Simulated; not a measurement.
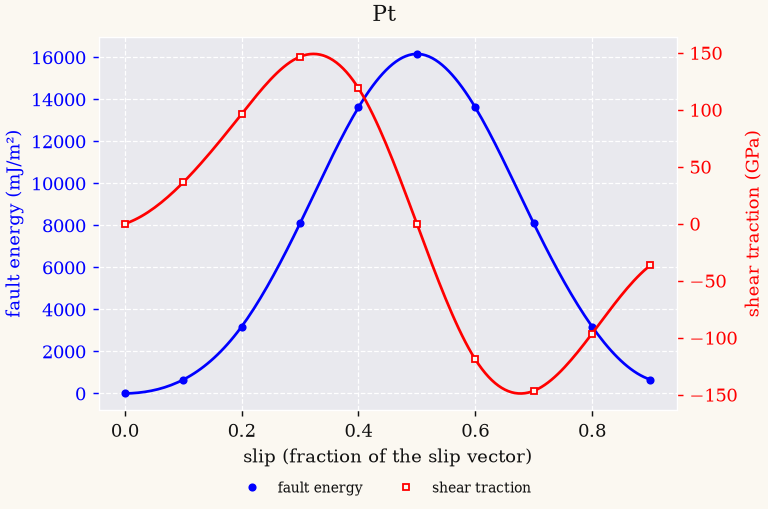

Plotted: fault energy and shear traction against slip for Pt, space group Fm-3m (No. 225).

Cell as given: a = 3.916 Å, b = 2.769 Å, c = 11.076 Å, α = 90.00°, β = 90.00°, γ = 90.00°; 8 atoms.

Calculation: rigid slide of a crystal across a plane by tilting cell vector c, one fault a cell, unrelaxed, by plane-wave density functional theory with PAW datasets, free energies less that of the undisturbed cell; scalar-relativistic. Level: PBE, no spin polarisation.

```csv
setting,value
wave cutoff,420 eV
k mesh,12×17×5
occupations,Gaussian
smearing width,0.15 eV
k shift,"(0, 0, 0) (mesh steps)"
start,as given
height of the cut,0 (fraction of cell vector c)
slip vector,"(1, 0) (multiples of cell vectors a and b)"
```

The points at slip 0.6, 0.7, 0.8 and 0.9 follow from computed ones by symmetry.

Tabulate the plotted points.

| slip (fraction of the slip vector) | fault energy (mJ/m²) | shear traction (GPa) |
| --- | --- | --- |
| 0.0 | 0.0 | 0 |
| 0.1 | 658.9 | 36 |
| 0.2 | 3187.2 | 96 |
| 0.3 | 8099.8 | 147 |
| 0.4 | 13617.7 | 119 |
| 0.5 | 16161.0 | 0 |
| 0.6 | 13617.7 | −119 |
| 0.7 | 8099.8 | −147 |
| 0.8 | 3187.2 | −96 |
| 0.9 | 658.9 | −36 |

Caveats: reference crystal is not relaxed.

Timing: 6 of the runs behind this (PBE single point; inputs of 8 atoms) needed 27 to 44 s of wall time each (median 32 s), on 2 threads of Intel Xeon 6975P-C (Granite Rapids). Launch command: `dft run input.yaml --threads 2 --pin off --max-ram 5120MiB --backend cpu --events-out ev --progress --plain --runs-dir out`. The hosts were shared, so the times are rough. The program was a development build.
